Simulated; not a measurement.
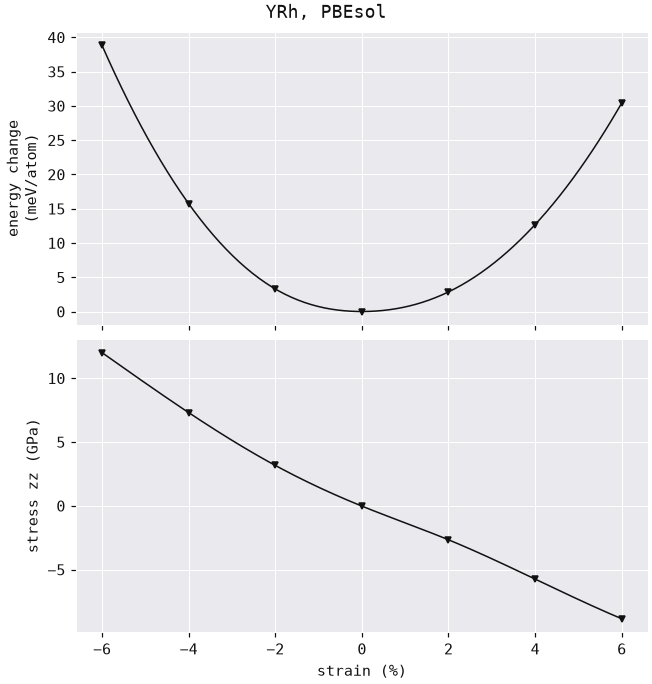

Calculation: energy, stress and cell of a relaxed crystal along a series of strains, atoms and what the cell freedom names relaxed within the symmetry; stress is positive in compression; plane waves with PAW datasets, Γ-centred k mesh; energies extrapolated to zero smearing. Level: PBEsol, no spin polarisation.

wave cutoff 420 eV; k mesh 16×16×16; occupations Gaussian; smearing width 0.1 eV; strain kind stretch along c with a and b held; cell freedom cell held, only c stretched.

Cell as given: a = 3.383 Å, b = 3.383 Å, c = 3.383 Å, α = 90.00°, β = 90.00°, γ = 90.00°; 2 atoms.

Caption: Energy change and stress zz against strain for YRh, space group Pm-3m (No. 221).

The energy rises on both sides of the starting structure, which is therefore the lowest of these points. The energy change is 38.81 meV/atom at strain −6 % and 30.41 meV/atom at 6 %; the lowest computed point is at strain 0 % (0.00 meV/atom), in a single well. The stress zz falls from 12.00 GPa at strain −6 % to −8.86 GPa at 6 %, and changes sign near 0 %. The solid is metallic at every point.

Cost: 7 timed runs behind this (PBEsol single point; inputs of 2 atoms) took 5.4 to 19 s of wall time each (median 13 s), on one thread of Arm Neoverse V1. Launch command: `dft run input.yaml --threads 1 --pin off --max-ram 2560MiB --backend cpu --events-out ev --progress --plain --runs-dir out`. The hosts were shared, and the program was a development build.
